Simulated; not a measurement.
Single-point calculation, with input and output: MoS$_{2}$ (part 2 of 2)

The same run, continued: MoS$_{2}$ (R3m, 3 atoms in the cell); DFT PBE, scalar-relativistic, plane waves, PAW, spin-polarised; cutoff 420 eV, 7×7×7 k-mesh, Gaussian smearing of 0.05 eV, collinear spins. The structure derives from an entry of the Crystallography Open Database. It belongs to a series of runs on one base structure; here: random orbitals: harmonics, high filling.

Geometry of the input (Å; fractional positions):
```
1.5815  0.9131  6.1233
-1.5815  0.9131  6.1233
0.0000  -1.8262  6.1233
Mo 0.0000  0.0000  0.0000
S  0.7484  0.7484  0.7484
S  0.5849  0.5849  0.5849
```

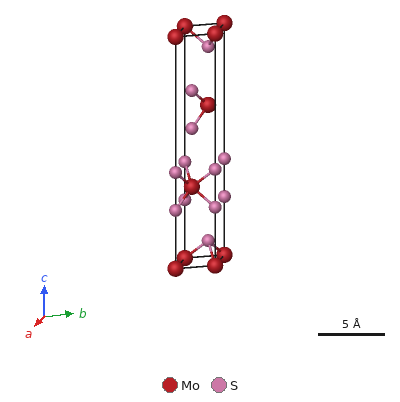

**Figure 1.** The structure as given in the input (ball-and-stick view of the cell 3 times as large as that of the calculation, set on its symmetry axes, seen slightly off an axis).

Log, continued
```
SCF iter   1: F=—  HF=-6746.911132 eV  |F-HF|=—  |Δ(HF+E_count)|=         —  Δρ=9.73e-2 (↑9.73e-2 ↓6.75e-2)  dr2=2.56e1  dr2_m=5.88e-1  M=2.000 μB ∫|m|=2.013 μB  β_m=0.30  ethr=3.10e-3  ⟨swp⟩=6.1  Hψ=21069  notcnv=0
preconditioner: auto → none  [insulator: Δε(μ)=2.702 eV  Ē_g=13.201 eV  σ=0.050 eV  W_gap=1.00  n_scr=16 (ndim 8)  ℏωp=21.6 eV  f_vac=0.003  D(μ)=0.00/eV (n_scr^D=0)  ε∞_Penn≈3.7]
SCF iter   2: F=—  HF=-6739.580961 eV  |F-HF|=—  |Δ(HF+E_count)|=    7.33e0  Δρ=4.70e-2 (↑4.70e-2 ↓3.82e-2)  dr2=3.07e0  dr2_m=2.42e-1  M=2.000 μB ∫|m|=2.006 μB  β_m=0.30  ethr=3.10e-3  ⟨swp⟩=4.7  Hψ=11492  notcnv=0  defer=160
SCF iter   3: F=—  HF=-6738.876029 eV  |F-HF|=—  |Δ(HF+E_count)|=   7.05e-1  Δρ=2.99e-2 (↑2.99e-2 ↓2.37e-2)  dr2=6.12e-1  dr2_m=1.27e-1  M=2.000 μB ∫|m|=2.010 μB  β_m=0.30  ethr=3.10e-3  ⟨swp⟩=3.3  Hψ=7899  notcnv=0  defer=161
SCF iter   4: F=—  HF=-6738.822241 eV  |F-HF|=—  |Δ(HF+E_count)|=   5.38e-2  Δρ=1.57e-2 (↑1.46e-2 ↓1.57e-2)  dr2=1.85e-1  dr2_m=5.29e-2  M=2.000 μB ∫|m|=2.042 μB  β_m=1.00  ethr=2.35e-3  ⟨swp⟩=3.3  Hψ=7097  notcnv=0  defer=162
SCF iter   5: F=—  HF=-6738.987418 eV  |F-HF|=—  |Δ(HF+E_count)|=   1.65e-1  Δρ=1.43e-2 (↑1.43e-2 ↓8.79e-3)  dr2=6.63e-1  dr2_m=6.42e-3  M=2.000 μB ∫|m|=2.023 μB  β_m=0.30  ethr=7.12e-4  ⟨swp⟩=4.1  Hψ=8416  notcnv=0  defer=162
SCF iter   6: F=—  HF=-6738.852034 eV  |F-HF|=—  |Δ(HF+E_count)|=   1.35e-1  Δρ=2.53e-3 (↑2.53e-3 ↓1.94e-3)  dr2=1.92e-2  dr2_m=5.95e-4  M=2.000 μB ∫|m|=2.049 μB  β_m=1.00  ethr=7.12e-4  ⟨swp⟩=3.9  Hψ=8458  notcnv=0  defer=164
SCF iter   7: F=—  HF=-6738.849604 eV  |F-HF|=—  |Δ(HF+E_count)|=   2.43e-3  Δρ=7.25e-4 (↑7.25e-4 ↓7.05e-4)  dr2=1.60e-3  dr2_m=3.50e-5  M=2.000 μB ∫|m|=2.050 μB  β_m=1.00  ethr=7.37e-5  ⟨swp⟩=2.2  Hψ=5042  notcnv=0  defer=163
SCF iter   8: F=—  HF=-6738.849809 eV  |F-HF|=—  |Δ(HF+E_count)|=   2.04e-4  Δρ=3.58e-4 (↑2.87e-4 ↓3.58e-4)  dr2=4.62e-4  dr2_m=3.28e-6  M=2.000 μB ∫|m|=2.050 μB  β_m=0.30  ethr=6.13e-6  ⟨swp⟩=1.7  Hψ=4564  notcnv=0  defer=163
Mixer restart at iter 8: flushing history
spin-set hold released at iteration 8 (site moments contracting): the magnetisation degrees of freedom join the quasi-Newton model from the next iteration; the mixer history was flushed
SCF iter   9: F=—  HF=-6738.849961 eV  |F-HF|=—  |Δ(HF+E_count)|=   1.52e-4  Δρ=2.84e-4 (↑2.84e-4 ↓1.64e-4)  dr2=2.20e-4  dr2_m=1.38e-5  M=2.000 μB ∫|m|=2.048 μB  β_m=0.39  ethr=1.78e-6  ⟨swp⟩=2.3  Hψ=5086  notcnv=0  defer=163
SCF iter  10: F=—  HF=-6738.850092 eV  |F-HF|=—  |Δ(HF+E_count)|=   1.32e-4  Δρ=2.09e-4 (↑1.42e-4 ↓2.09e-4)  dr2=2.23e-4  dr2_m=1.69e-6  M=2.000 μB ∫|m|=2.049 μB  β_m=0.44  ethr=8.47e-7  ⟨swp⟩=2.8  Hψ=6289  notcnv=0  defer=163
SCF iter  11: F=—  HF=-6738.850146 eV  |F-HF|=—  |Δ(HF+E_count)|=   5.40e-5  Δρ=6.45e-5 (↑6.45e-5 ↓3.92e-5)  dr2=1.84e-6  dr2_m=1.23e-6  M=2.000 μB ∫|m|=2.047 μB  β_m=0.46  ethr=8.47e-7  ⟨swp⟩=2.1  Hψ=4516  notcnv=0  defer=163
SCF iter  12: F=—  HF=-6738.850148 eV  |F-HF|=—  |Δ(HF+E_count)|=   1.11e-6  Δρ=3.74e-5 (↑3.74e-5 ↓2.80e-5)  dr2=2.45e-7  dr2_m=4.90e-7  M=2.000 μB ∫|m|=2.047 μB  β_m=0.68  ethr=7.09e-9  ⟨swp⟩=2.0  Hψ=6056  notcnv=0  defer=163
SCF iter  13: F=—  HF=-6738.850148 eV  |F-HF|=—  |Δ(HF+E_count)|=   7.77e-7  Δρ=2.32e-5 (↑2.32e-5 ↓1.25e-5)  dr2=1.24e-6  dr2_m=8.72e-8  M=2.000 μB ∫|m|=2.047 μB  β_m=0.68  ethr=9.41e-10  ⟨swp⟩=3.7  Hψ=7973  notcnv=0  defer=162
Mixer restart at iter 13: flushing history
SCF iter  14: F=—  HF=-6770.750846 eV  |F-HF|=—  |Δ(HF+E_count)|=         —  Δρ=1.44e-1 (↑1.02e-1 ↓1.44e-1)  dr2=7.22e1  dr2_m=8.68e-1  M=0.202 μB ∫|m|=0.716 μB  β_m=0.68  ethr=9.41e-10  ⟨swp⟩=9.1  Hψ=28049  notcnv=0  defer=124
SCF iter  15: F=—  HF=-6851.341054 eV  |F-HF|=—  |Δ(HF+E_count)|=    8.06e1  Δρ=2.29e-1 (↑2.29e-1 ↓1.88e-1)  dr2=3.73e2  dr2_m=3.54e-1  M=0.002 μB ∫|m|=0.065 μB  β_m=0.00  ethr=9.41e-10  ⟨swp⟩=14.6  Hψ=48656  notcnv=0  defer=178  recentre
SCF iter  16: F=—  HF=-6770.645410 eV  |F-HF|=—  |Δ(HF+E_count)|=    8.07e1  Δρ=1.43e-1 (↑1.01e-1 ↓1.43e-1)  dr2=7.13e1  dr2_m=8.61e-1  M=0.207 μB ∫|m|=0.718 μB  β_m=0.00  ethr=9.41e-10  ⟨swp⟩=10.1  Hψ=34211  notcnv=0  defer=162
SCF iter  17: F=—  HF=-6770.585607 eV  |F-HF|=—  |Δ(HF+E_count)|=   5.98e-2  Δρ=1.42e-1 (↑1.01e-1 ↓1.42e-1)  dr2=7.08e1  dr2_m=8.55e-1  M=0.209 μB ∫|m|=0.719 μB  β_m=0.00  ethr=9.41e-10  ⟨swp⟩=5.1  Hψ=13992  notcnv=0  defer=105
SCF iter  18: F=—  HF=-6770.468964 eV  |F-HF|=—  |Δ(HF+E_count)|=   1.17e-1  Δρ=1.41e-1 (↑1.00e-1 ↓1.41e-1)  dr2=6.98e1  dr2_m=8.57e-1  M=0.209 μB ∫|m|=0.723 μB  β_m=0.00  ethr=9.41e-10  ⟨swp⟩=5.1  Hψ=13996  notcnv=0  defer=105
SCF iter  19: F=—  HF=-6770.143952 eV  |F-HF|=—  |Δ(HF+E_count)|=   3.25e-1  Δρ=1.39e-1 (↑9.87e-2 ↓1.39e-1)  dr2=6.70e1  dr2_m=8.58e-1  M=0.235 μB ∫|m|=0.762 μB  β_m=0.00  ethr=9.41e-10  ⟨swp⟩=6.2  Hψ=13015  notcnv=0  defer=105
SCF iter  20: F=—  HF=-6769.557033 eV  |F-HF|=—  |Δ(HF+E_count)|=   5.87e-1  Δρ=1.35e-1 (↑9.58e-2 ↓1.35e-1)  dr2=6.18e1  dr2_m=8.58e-1  M=0.211 μB ∫|m|=0.796 μB  β_m=0.00  ethr=9.41e-10  ⟨swp⟩=7.1  Hψ=15820  notcnv=0  defer=105
SCF iter  21: F=—  HF=-6768.204312 eV  |F-HF|=—  |Δ(HF+E_count)|=    1.35e0  Δρ=1.24e-1 (↑8.95e-2 ↓1.24e-1)  dr2=4.95e1  dr2_m=8.22e-1  M=0.240 μB ∫|m|=0.866 μB  β_m=0.00  ethr=9.41e-10  ⟨swp⟩=7.5  Hψ=18342  notcnv=0  defer=113
SCF iter  22: F=—  HF=-6765.251749 eV  |F-HF|=—  |Δ(HF+E_count)|=    2.95e0  Δρ=1.01e-1 (↑7.08e-2 ↓1.01e-1)  dr2=2.53e1  dr2_m=8.39e-1  M=0.282 μB ∫|m|=0.929 μB  β_m=0.01  ethr=9.41e-10  ⟨swp⟩=7.6  Hψ=21247  notcnv=0  defer=151
SCF iter  23: F=—  HF=-6762.136727 eV  |F-HF|=—  |Δ(HF+E_count)|=    3.12e0  Δρ=6.44e-2 (↑6.26e-2 ↓6.44e-2)  dr2=2.08e0  dr2_m=1.36e0  M=0.018 μB ∫|m|=0.824 μB  β_m=0.07  ethr=9.41e-10  ⟨swp⟩=8.3  Hψ=24561  notcnv=0  defer=157
SCF iter  24: F=—  HF=-6761.852369 eV  |F-HF|=—  |Δ(HF+E_count)|=   2.84e-1  Δρ=6.33e-2 (↑6.33e-2 ↓5.61e-2)  dr2=9.40e-1  dr2_m=1.32e0  M=0.016 μB ∫|m|=0.773 μB  β_m=0.23  ethr=9.41e-10  ⟨swp⟩=7.3  Hψ=20023  notcnv=0  defer=191
SCF iter  25: F=—  HF=-6762.175492 eV  |F-HF|=—  |Δ(HF+E_count)|=   3.23e-1  Δρ=4.24e-2 (↑4.24e-2 ↓4.14e-2)  dr2=2.71e-1  dr2_m=7.05e-1  M=0.005 μB ∫|m|=0.609 μB  β_m=0.41  ethr=9.41e-10  ⟨swp⟩=7.0  Hψ=18688  notcnv=0  defer=191
SCF iter  26: F=—  HF=-6762.622444 eV  |F-HF|=—  |Δ(HF+E_count)|=   4.47e-1  Δρ=1.70e-2 (↑1.42e-2 ↓1.70e-2)  dr2=1.08e-1  dr2_m=1.01e-1  M=0.000 μB ∫|m|=0.303 μB  β_m=0.49  ethr=9.41e-10  ⟨swp⟩=7.1  Hψ=18708  notcnv=0  defer=191
SCF iter  27: F=—  HF=-6762.681709 eV  |F-HF|=—  |Δ(HF+E_count)|=   5.93e-2  Δρ=8.33e-3 (↑8.33e-3 ↓6.91e-3)  dr2=8.81e-2  dr2_m=2.15e-2  M=0.000 μB ∫|m|=0.166 μB  β_m=0.46  ethr=9.41e-10  ⟨swp⟩=7.0  Hψ=18770  notcnv=0  defer=200
SCF iter  28: F=—  HF=-6762.682710 eV  |F-HF|=—  |Δ(HF+E_count)|=   1.00e-3  Δρ=3.51e-3 (↑3.51e-3 ↓1.63e-3)  dr2=7.14e-3  dr2_m=2.74e-3  M=0.000 μB ∫|m|=0.066 μB  β_m=0.63  ethr=9.41e-10  ⟨swp⟩=6.4  Hψ=16492  notcnv=0  defer=200
SCF iter  29: F=—  HF=-6762.684438 eV  |F-HF|=—  |Δ(HF+E_count)|=   1.73e-3  Δρ=1.20e-3 (↑1.20e-3 ↓8.77e-4)  dr2=2.84e-4  dr2_m=4.78e-4  M=0.000 μB ∫|m|=0.029 μB  β_m=0.79  ethr=9.41e-10  ⟨swp⟩=5.7  Hψ=12649  notcnv=0  defer=200
SCF iter  30: F=—  HF=-6762.685075 eV  |F-HF|=—  |Δ(HF+E_count)|=   6.37e-4  Δρ=1.92e-4 (↑1.38e-4 ↓1.92e-4)  dr2=3.31e-5  dr2_m=9.72e-6  M=0.000 μB ∫|m|=0.004 μB  β_m=0.80  ethr=9.41e-10  ⟨swp⟩=5.0  Hψ=11163  notcnv=0  defer=200
SCF iter  31: F=—  HF=-6762.685087 eV  |F-HF|=—  |Δ(HF+E_count)|=   1.23e-5  Δρ=5.26e-5 (↑5.26e-5 ↓5.24e-5)  dr2=6.71e-6  dr2_m=8.04e-7  M=0.000 μB ∫|m|=0.001 μB  β_m=0.76  ethr=9.41e-10  ⟨swp⟩=4.2  Hψ=9531  notcnv=0  defer=200
SCF iter  32: F=—  HF=-6762.685088 eV  |F-HF|=—  |Δ(HF+E_count)|=   2.59e-7  Δρ=2.03e-5 (↑1.55e-5 ↓2.03e-5)  dr2=6.79e-8  dr2_m=1.44e-7  M=0.000 μB ∫|m|=0.000 μB  β_m=0.83  ethr=3.85e-10  ⟨swp⟩=15.2  Hψ=34677  notcnv=0
iter 33 did not close the SCF: its close was put off for a magnetic moment that had not settled (scf_convergence_deferred on its scf_iter line)
SCF iter  33: F=-6762.685088 eV  HF=-6762.685088 eV  |F-HF|=3.46e-8  |Δ(HF+E_count)|=   3.02e-7  Δρ=6.53e-6 (↑6.23e-6 ↓6.53e-6)  dr2=6.20e-8  dr2_m=1.14e-8  M=0.000 μB ∫|m|=0.000 μB  β_m=0.73  ethr=2.61e-10  ⟨swp⟩=9.7  Hψ=23789  notcnv=0
iter 34 did not close the SCF: its close was put off for a magnetic moment that had not settled (scf_convergence_deferred on its scf_iter line)
SCF iter  34: F=-6762.685088 eV  HF=-6762.685088 eV  |F-HF|=2.56e-9  |Δ(HF+E_count)|=   7.95e-9  Δρ=1.50e-6 (↑1.50e-6 ↓1.18e-6)  dr2=4.14e-9  dr2_m=6.50e-10  M=0.000 μB ∫|m|=0.000 μB  β_m=0.68  ethr=2.38e-10  ⟨swp⟩=6.8  Hψ=22234  notcnv=0
iter 35 did not close the SCF: its close was put off for a magnetic moment that had not settled (scf_convergence_deferred on its scf_iter line)
SCF iter  35: F=-6762.685088 eV  HF=-6762.685088 eV  |F-HF|=5.82e-11  |Δ(HF+E_count)|=  5.32e-10  Δρ=4.59e-7 (↑4.49e-7 ↓4.59e-7)  dr2=1.11e-10  dr2_m=7.82e-11  M=0.000 μB ∫|m|=0.000 μB  β_m=0.69  ethr=1.59e-11  ⟨swp⟩=6.0  Hψ=20247  notcnv=0
SCF iter  36: F=-6762.685088 eV  HF=-6762.685088 eV  |F-HF|=7.46e-11  |Δ(HF+E_count)|=  1.56e-10  Δρ=2.04e-7 (↑2.04e-7 ↓1.84e-7)  dr2=9.75e-11  dr2_m=9.88e-12  M=0.000 μB ∫|m|=0.000 μB  ethr=1.00e-12  ⟨swp⟩=5.0  Hψ=18297  notcnv=0
WARN: the starting moments were not kept: the SCF closed with an absolute magnetisation of 3.5e-6 μB, where they sum to 2 μB in size (1 site). That is at most 0.1 of that sum. Measured as dr2_m measures the in/out step, that magnetisation stands 1.4e-12 eV from none, at or under the dr2_threshold of 1.0e-7 eV: it is no larger than a step whose dr2_m would equal this threshold. The system may hold no moment; this SCF shows only that its start led to no more than that. To try another start: raise the starting moments (crystal.atoms[].spin, magnetization.per_species, magnetization.initial_magnetization, or on a non-collinear deck that types none of these the spinor_matrix: blocks that start its atoms; where the total moment is fixed, keep their sum and leave initial_magnetization as it is; typed ones take the place of any that the run laid by itself, positive ones on a crystal's lanthanoids without a Hubbard term where scf.initial_density.shell_occupations: [] is typed) or, if the notice of its spin-set hold's release reads "site moments contracting" or "site moments show no strong build", lengthen the hold (scf.mixing.spin_hold: { on: { confirm: 4 } }). Each may lead to a state that holds a moment. A second SCF, from the converged charge density, with the starting moments and any scf.initial_density.shell_occupations laid on it anew, would have followed, and was not run: the deck does not ask for one (magnetization.retry_lost_moments is false, the default). To let it run, set magnetization.retry_lost_moments: true and run the deck again, where that key's refused combinations let it; where memory then withholds it, that run's warning says so.
WARN: hamiltonian.hubbard: on 2 of 2 specified blocks the occupation matrix of this SCF's result fails the test of the specified filling. At site 0 ↑ (sites count from 0 in the list of atoms of the cell that this SCF solves) the least filled combination of the orbitals specified full has occupation 0.479, and the fullest combination of the orbitals specified empty has occupation 0.583; the filling counts as kept where the first is at least 0.75 and exceeds the second by more than 0.25. The same holds at site 0 ↓. The state of this SCF's result may not hold the specified filling, though these bounds can also misjudge a state that does. This warning does not say which state is lower in energy, or whether the specified filling is a self-consistent state at all; see hamiltonian.hubbard.sites[].starting_ns, Limitations, and scf.initial_density.shell_occupations in the input reference
SCF 1 converged in 36 iterations: F = -6762.685088 eV  dr2 = 9.75e-11
  greatest PAW one-centre occupation: 0.998 electrons in one spin orbital (limit 2), on the Mo atom at site 0 (counted from 0), in its partial waves of l = 0
SCF converged after 36 iterations
Magnetization: 0.0000 μB (13.0000 up, 13.0000 down)
Absolute magnetization: 0.0000 μB (∫|ρ↑−ρ↓|, with the PAW one-centre terms)
Spin contamination: 0.0000 ħ² per cell (⟨S²⟩ above its minimum at these occupations)
Per-site moments (μB) at R_I (Å): [(-3.164195127047958e-7, 0.9752095162014335), (1.7863714159276795e-7, 0.9752095162014335), (2.985992611079375e-7, 0.9753699509158852)]
Free energy (F): -6762.685088 eV
Harris-Foulkes:  -6762.685088 eV  (|F-HF|=7.46e-11)
Internal energy: -6762.685088 eV  (E = F + TS)
E sigma→0 (E₀):  -6762.685088 eV
Fermi energy:    11.708396 eV
--- Per-component energies (eV) ---
  E_band       = -154.831514
  E_kinetic    = 660.137475
  E_local      = -2029.160456  (includes V_loc(G=0)·N_el)
  E_nonlocal   = 199.515045
  E_hartree    = 787.655377
  E_xc         = -379.931077
  E_vxc        = -406.914138  (∫ρ·V_xc dr)
  E_paw        = -4401.843993  (= ΣΔE_a)
  E_vpaw       = -153.719970  (= ΣTr[D̂ρ^β])
  E_aug_tail   = 0.000036  (compensation charges beyond the density's cutoff)
  E_ewald      = -1599.057495
  E_smearing   = -0.000000  (= −TS)
  E_closure    = 0.000000  (closes the sum)
  Σ components = -6762.685088   (vs F -6762.685088, Δ=0.00e0)
--- Specified on-site occupations, and those of the state reported ---
  electrons in the specified blocks: 2.1000 specified, 5.2175 found
  site 0 (l=d) ↑: largest change of an orbital's occupation 0.5633; electrons 2.0000 specified, 2.6088 found; spectral distance 1.0129
  site 0 (l=d) ↓: largest change of an orbital's occupation 0.5633; electrons 0.1000 specified, 2.6088 found; spectral distance 1.1253
--- Forces (eV/Å), atoms counted from 1 ---
  atom   1  Mo     0.00000000     0.00000054    -0.00257887
  atom   2  S      0.00000000     0.00000025     1.29074817
  atom   3  S      0.00000000     0.00000026    -1.28817130
  max |Σ_I F_I| component: 2.00e-6 eV/Å
--- Stress (GPa, compression-positive) ---
        6.934174       0.000000       0.000000
        0.000000       6.934170      -0.000000
        0.000000      -0.000000      13.923407
  P = ⅓ Tr σ = 9.2639 GPa (92.639 kbar)
--- Band table (eV; the first three rows and the last of 200) ---
  k-point 0 ↑: bands = ["-50.4466", "-24.6188", "-24.4039", "-24.4039", "-4.1189", "-2.2779", "4.0310", "7.3938", "7.3938", "8.5968", "8.5968", "9.9300", "10.0925", "13.1554", "13.1554", "13.6717", "13.6717", "16.5196"]
  k-point 1 ↑: bands = ["-50.4387", "-24.6026", "-24.4841", "-24.4219", "-3.8059", "-2.1967", "4.3644", "6.8336", "7.7229", "7.7652", "8.1553", "9.9121", "10.1573", "12.8753", "13.1480", "13.3420", "13.6647", "17.7873"]
  k-point 2 ↑: bands = ["-50.4209", "-24.6605", "-24.5663", "-24.4622", "-3.0187", "-1.9933", "4.7454", "6.1574", "6.5707", "7.4086", "8.5194", "9.3447", "9.4726", "12.5212", "12.8339", "13.9788", "14.4156", "18.4437"]
  k-point 99 ↓: bands = ["-50.4387", "-24.6027", "-24.4841", "-24.4219", "-3.6041", "-2.5327", "5.2306", "6.8280", "7.0621", "7.7052", "8.1839", "8.9645", "10.6326", "12.9894", "13.2153", "13.3750", "13.7676", "17.8325"]
Occupation matrices written to [file]
--- Löwdin populations: 3 sites ---
  site symbol       q [e]    m [muB]
     0     Mo     13.7137    -0.0000
     1      S      6.0383     0.0000
     2      S      6.0413     0.0000
  spilling = 0.007949 (of n_electrons = 26.000000)
--- Occupation matrices: 1 shell (run DFT+U table (all-electron-ortho-atomic); ε = 2.00e-2, provisional) ---
  Mo0 d_4D: site group C3v (3m)
  Mo0 d_4D up     Tr n = 2.6088  λ = 0.479 0.479 0.533 0.533 0.583  [2× xz 0.50 E(1.00) | 2× x2-y2 0.50 E(1.00) | z2 1.00 A1(1.00)]
  Mo0 d_4D dn     Tr n = 2.6088  λ = 0.479 0.479 0.533 0.533 0.583  [2× xz 0.50 E(1.00) | 2× x2-y2 0.50 E(1.00) | z2 1.00 A1(1.00)]
  specified occupation → Mo0 d_4D up: matrix, ‖Δ‖_F = 1.1060, Tr Δ = -0.6088, displaced = 1.2316, d_λ = 1.0129; orbital distance = 1.5811
  specified occupation → Mo0 d_4D dn: matrix, ‖Δ‖_F = 1.1253, Tr Δ = -2.5088, displaced = 1.2544, d_λ = 1.1253; orbital distance = 0.0000
  Tr n, λ and their labels are of the run-group-symmetrised matrices; stabiliser: 12 of 12 elements of G0×{1,Θ} (closed), max defect 1.3e-6 at τ = 4.2e-3
```

Summary

- outcome: converged
- space group (tolerance 0.01 Å): R3m (160)
- electrons treated: 26
- free energy: −6762.6851 eV
- Fermi energy: 11.708 eV
- gap on the k-point mesh: 0.94 eV
- net moment of the cell: 0.00 μB
- integrated absolute moment: 0.00 μB
- pressure: 9.26 GPa
- largest force (length of the vector): 1.291 eV/Å
- hardware: 2 threads of Intel Xeon (Sapphire Rapids), 64 GiB of memory available, shared host
- wall time: 51 s (CPU time 96 s)
- peak memory: 0.6 GiB

Notes

Warnings of the run: starting moments were lost or changed; the typed occupations were not kept; the occupation matrices lower the symmetry.
